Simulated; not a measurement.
System: HfS₂, space group P-3m1 (No. 164).

Structure:
```xyz
3
Lattice="3.5741 0.0000 0.0000 -1.7871 3.0953 0.0000 0.0000 0.0000 5.8485" Properties=species:S:1:pos:R:3 pbc="T T T"
Hf    0.0000    0.0000    0.0000
S     1.7871    1.0318    4.4074
S     0.0000    2.0635    1.4411
```

Calculation: optical phonons of an insulator on the approach to the zone centre along x, y and z with the field of polar modes, imaginary frequencies are negative; plane waves with PAW datasets. Level: LDA, no spin polarisation.

wave cutoff 420 eV; k mesh 12×12×6; occupations fixed; pressure −1 GPa.

What does the calculation give for the polar optical modes, transverse and longitudinal, for each direction of approach to the zone centre?

Along x the polar lines lie at 150.2, 298.4, 303.6 cm⁻¹; along y the polar lines lie at 150.2, 298.4, 303.6 cm⁻¹; along z the polar lines lie at 150.2, 320.5 cm⁻¹ (lines above 2 % of the strongest).

| at | frequency (cm⁻¹) | degeneracy | dipole strength ((D/Å)²/amu) |
| --- | --- | --- | --- |
| x | 150.2 | 1 | 23.4 |
| x | 261.0 | 2 | 0 |
| x | 298.4 | 1 | 23.4 |
| x | 303.6 | 1 | 1.87 |
| x | 325.9 | 1 | 0 |
| y | 150.2 | 1 | 23.4 |
| y | 261.0 | 2 | 0 |
| y | 298.4 | 1 | 23.4 |
| y | 303.6 | 1 | 1.87 |
| y | 325.9 | 1 | 0 |
| z | 150.2 | 2 | 46.7 |
| z | 261.0 | 2 | 0 |
| z | 320.5 | 1 | 1.87 |
| z | 325.9 | 1 | 0 |

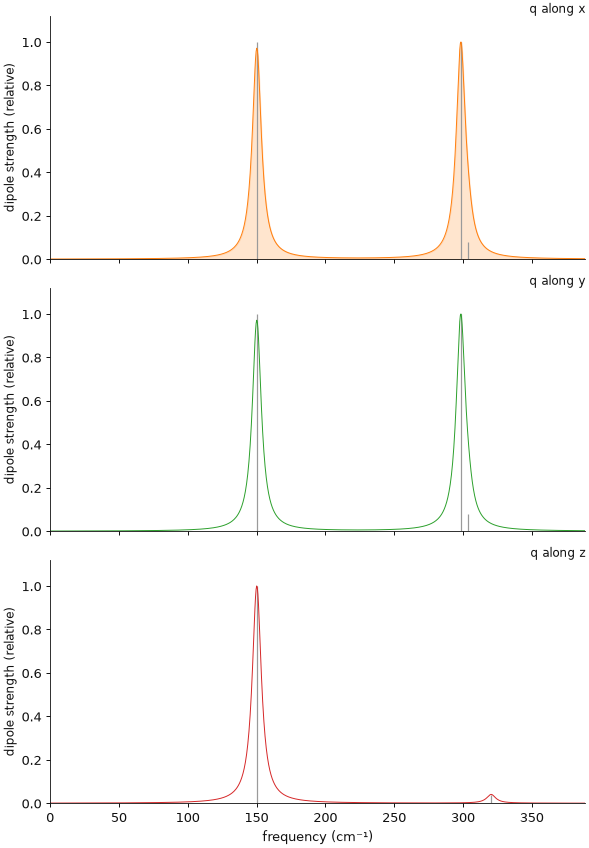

Lines are broadened by Lorentzians of 8 cm⁻¹ full width; each panel is scaled to its strongest line.

The LDA phonon run behind this took 6.3 min on one thread of Intel Xeon at 2.7 GHz, with a peak memory of 1.6 GiB. The command was `dft run input.yaml --threads 1 --pin off --max-ram 3072MiB --backend cpu --events-out ev --progress --plain --runs-dir out`. The host was shared, so the time is rough. The program was a development build.
